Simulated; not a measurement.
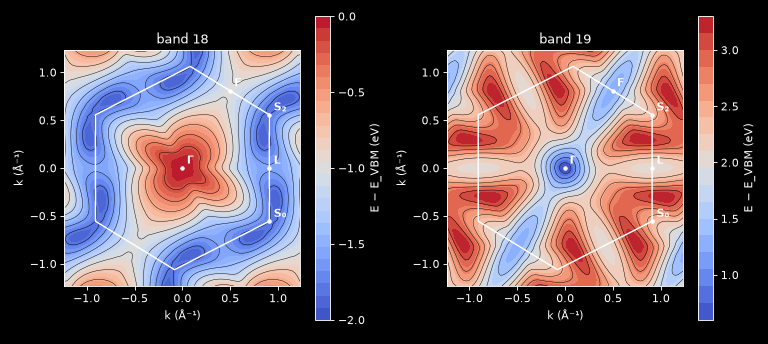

Two bands of InGaP2 (R3m) over the plane through Γ, L and F: the highest mostly filled and the lowest mostly empty one.

The calculation used an electronic-structure code, DFT PBE, scalar-relativistic, plane waves, PAW; levels and slopes on a dense k mesh at the converged density. No spin polarisation. The levels come from a k mesh of 18×18×18 points. Cell and positions as given, without relaxation. The cell comes from a database of computed structures, not from a measurement.

Give both levels and their distance at the named points.

```json
{"point": "Γ", "lower band (eV)": "0.00", "upper band (eV)": "0.55", "distance (eV)": "0.55"}
{"point": "L", "lower band (eV)": "−1.59", "upper band (eV)": "2.01", "distance (eV)": "3.59"}
{"point": "F", "lower band (eV)": "−0.99", "upper band (eV)": "1.25", "distance (eV)": "2.24"}
```

Where are the band edges of the whole zone?

The valence band has one maximum at Γ, two bands meeting there, with masses of 0.054 and 0.62 mₑ along x, 0.054 and 0.62 mₑ along y and 1.06 mₑ along z; the conduction band has one minimum at Γ, principal masses 0.060, 0.060 and 0.087 mₑ. The gap is direct, 0.55 eV at this level of theory (semilocal functionals give gaps that are too small, and can reorder valleys that lie close).

Spin-orbit coupling, left out here, can change the gap, its kind, the place of the band edges and the masses, since the compound holds In. The mesh is coarse (steps of 0.10 Å⁻¹).

Run time: the run behind this (4 atoms in its input) took 65 s (wall time) on 2 threads of Intel Xeon Platinum 8259CL (Skylake/Cascade Lake), with a peak memory of 0.94 GiB. Command: `dft run input.yaml --threads 2 --pin off --max-ram 5120MiB --backend cpu --events-out ev --progress --plain --runs-dir out`. The host was shared with other jobs. The program was a development build.
